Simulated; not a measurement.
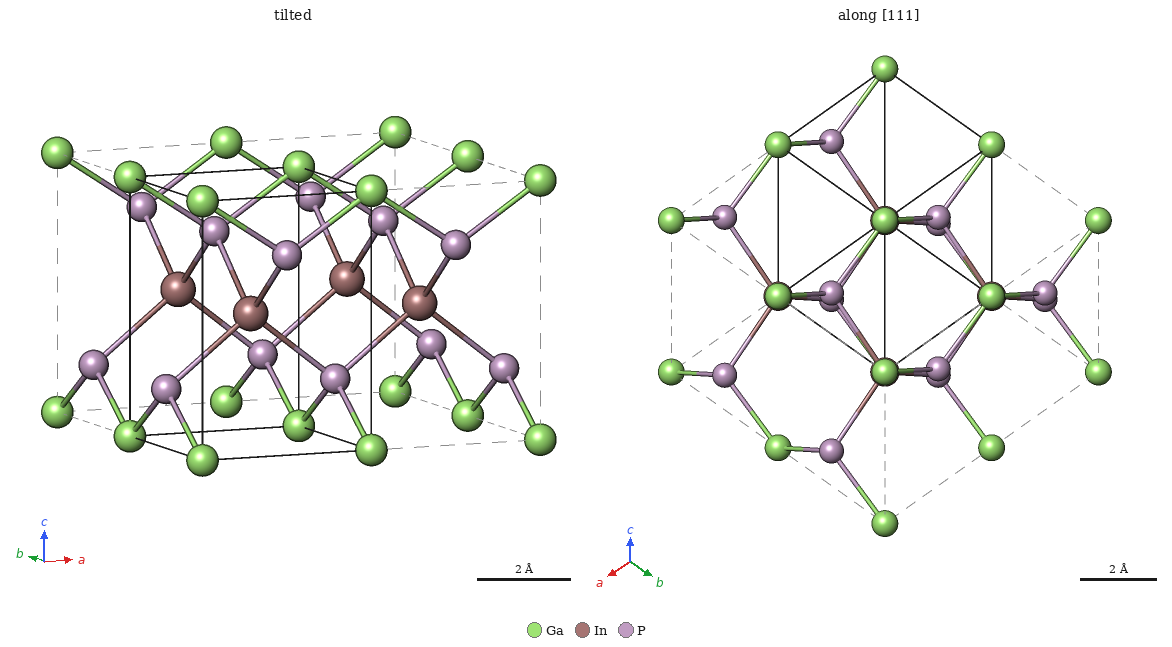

The image is a ball-and-stick drawing of a crystal, viewed slightly off an axis and along [111]. The picture spans 2×2×1 cells, one conventional unit cell being drawn with solid lines.

Its composition is InGaP2. It is primitive tetragonal, space group P-4m2 (No. 115). In the cell are 1 In, 1 Ga, 2 P, which makes 1 formula unit. About every Ga there are four P in a tetrahedral arrangement at about 2.4 Å. Each In atom has four P in a tetrahedral arrangement at about 2.5 Å around it. The coordination shell of P holds two Ga and two In in a tetrahedral arrangement (about 2.4 Å to Ga, 2.5 Å to In). The bonds build a three-dimensional framework.

The initial geometry was a structure listed in the Materials Project, with elements exchanged, so it need not be a known form of the compound. This is the structure after a relaxation with DFT PBEsol, scalar-relativistic, plane waves, PAW.

Run time: the PBEsol cell relaxation behind this (8 atoms in its input) took 3.1 min of wall time on one thread of Arm Neoverse V1, with a peak memory of 0.54 GiB. The host was shared, so the time is rough. The program was a development build.
